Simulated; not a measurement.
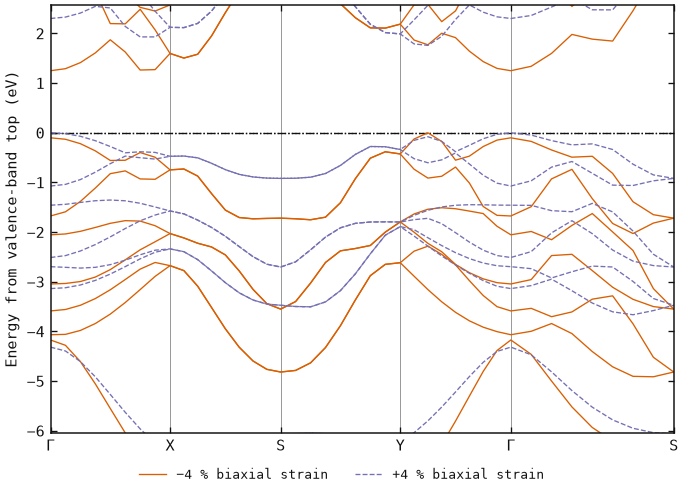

Band structures of SnS (slab), 4 atoms in the cell, in two conditions, on a common k axis. Each is counted from its own valence-band top. Level of theory: DFT PBE+D3(BJ), scalar-relativistic, plane waves, PAW, no spin polarisation.

### What does the change do to the gap?

With −4 % biaxial strain the gap along the path is 1.25 eV, indirect; with +4 % biaxial strain the gap along the path is 1.76 eV, indirect. The change is 0.51 eV from the first to the second.

The top valence band spans 1.8 eV in the first set and 0.9 eV in the second.

Timing: of two timed runs behind this (PBE+D3(BJ) relaxation; inputs of 4 atoms), the shorter took 82 s of wall time and the longer 85 s, on 2 threads of Arm Neoverse V1. The hosts were shared, and the program was a development build.
